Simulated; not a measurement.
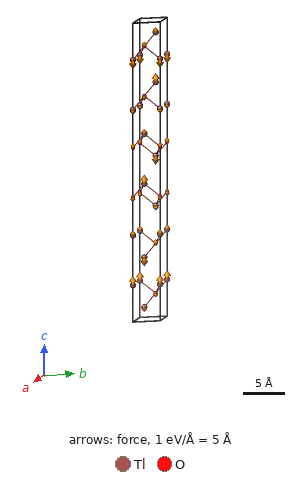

Starting geometry of a crystal of Tl2O (set up in R-3m) with the computed forces as orange arrows. Style: ball-and-stick. Shown: the conventional cell (3 times the calculation's cell), slightly off an axis. Lengths and directions refer to the drawn axes.

Method: DFT, PAW plane waves, PBE.

The input:
```yaml
crystal:
  lattice:
    - [1.75947, 3.047486, 0.0]
    - [-1.75947, 3.047486, 0.0]
    - [0.0, -2.031657, 12.623875]
  atoms:
    - { symbol: Tl, position: [0.29, 0.29, 0.87] }
    - { symbol: Tl, position: [0.71, 0.71, 0.13] }
    - { symbol: Tl, position: [0.123, 0.123, 0.369] }
    - { symbol: Tl, position: [0.877, 0.877, 0.631] }
    - { symbol: O, position: [0.417, 0.417, 0.251] }
    - { symbol: O, position: [0.583, 0.583, 0.749] }
  symmetry: { tolerance: 0.0003 }
kpoints:
  mp_grid: { grid: [6, 6, 6], shift: [0, 0, 0] }
magnetization:
  spin_polarized: false
scf:
  occupations: { method: fermi_dirac }
  initial_density: { chi_scale: 0.1 }
hamiltonian:
  pseudopotentials: { kind: paw }
  xc: pbe
basis:
  ecutwfc: "33.1 Ry"
output:
  forces: true
  stress: true
  eigenvalues: true
  write_density: true
  write_potential: true
  elf: true
  volumetric_format: npy
relax:
  max_steps: 40
  cell: {}
```

Launched with:
```bash
dft run input.yaml --threads 1 --pin off --max-ram 2560MiB --backend cpu --events-out ev --progress --plain --runs-dir out
```

### What follows when this structure is relaxed?

It isn't relaxed: the largest force vector, on Tl atoms, is 0.23 eV/Å. Measured relative to the changing cell, the final displacements run against the starting forces (cosine between the two patterns −0.81). The largest moves relative to the cell, 0.073 Å, are those of Tl1 and Tl2. Tl1 goes along −c. Largest moves by element: Tl 0.073 Å, O 0.011 Å. The drawn cell changes as follows: a = b 3.519 → 3.626 Å (+3.1 %), c 37.872 → 39.599 Å (+4.6 %); the volume changes by +11.0 %. Among the contacts that change: Tl3–O5 2.519 → 2.578 Å, Tl1–O6 2.542 → 2.583 Å. The space group stays R-3m (No. 166). Over 5 accepted moves (8 points after the start) the energy falls by 0.110 eV per cell of the calculation. Largest force component: 0.23 eV/Å at the start, 0.00087 eV/Å at the end. Pressure: 3.21 GPa at the start and 0.00 GPa at the end. The line search rejected the trial step at point 3 of the run, counted from 0. At 2 points the geometry stayed and the basis and grid were re-selected for the new cell (energy shift of 10.6 meV per cell of the calculation at most each time).

Time and hardware: the run behind this (6 atoms in its input) took 77 s (wall time) on one thread (processor not recorded). The program was a development build.
